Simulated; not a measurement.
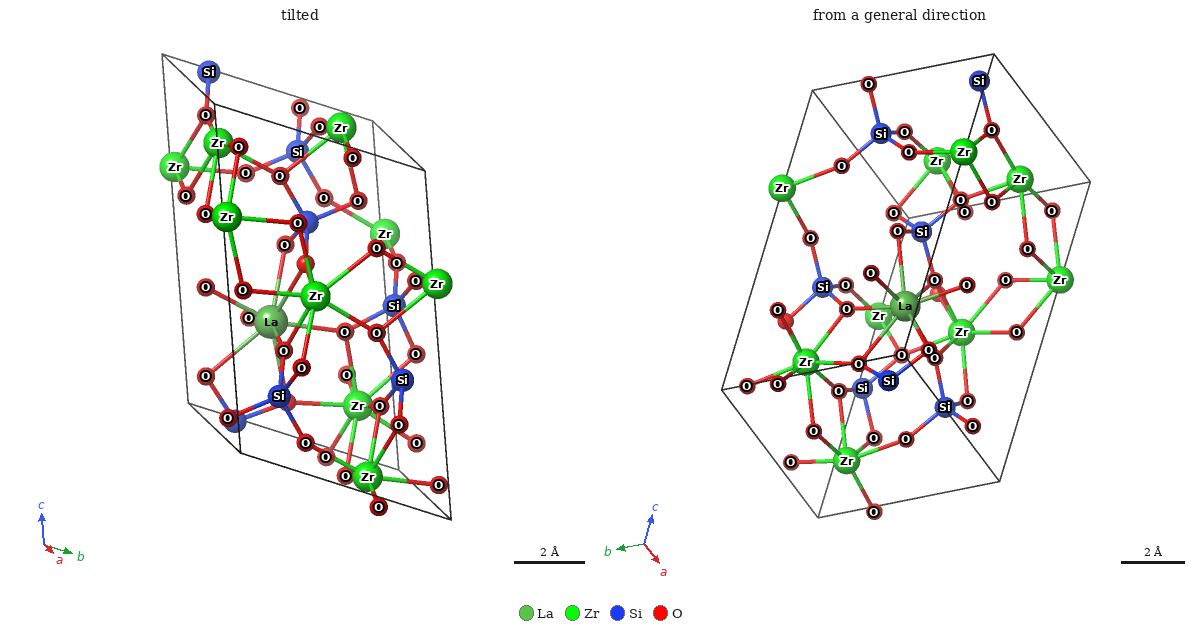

The crystal in a ball-and-stick representation, seen slightly off an axis and from a general direction. The lines enclose the supercell; boundary atoms appear with their images. The host is ZrSiO₄, in a cell of 36 sites, and the cell is neutral.

**What imperfection does the supercell contain?**

Lanthanum on a zirconium site (a substitutional impurity). It is bonded to eight O at about 2.2 to 2.5 Å. Some metal-metal contacts may not be counted.

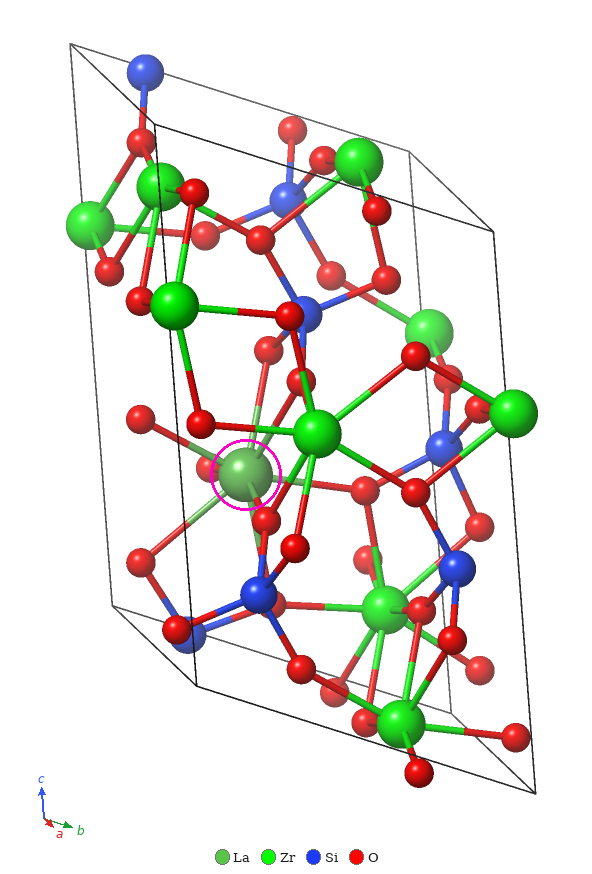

The same cell with a ring at the defect's site.

The atoms were relaxed in the host's cell with the program, DFT PBE, scalar-relativistic, plane waves, PAW.

Time and hardware: the PBE relaxation behind this (36 atoms in its input) took 52 s of wall time on 8 threads of Arm Neoverse V1, with a peak memory of 2.2 GiB. The machine was shared with other jobs. The program was a development build.
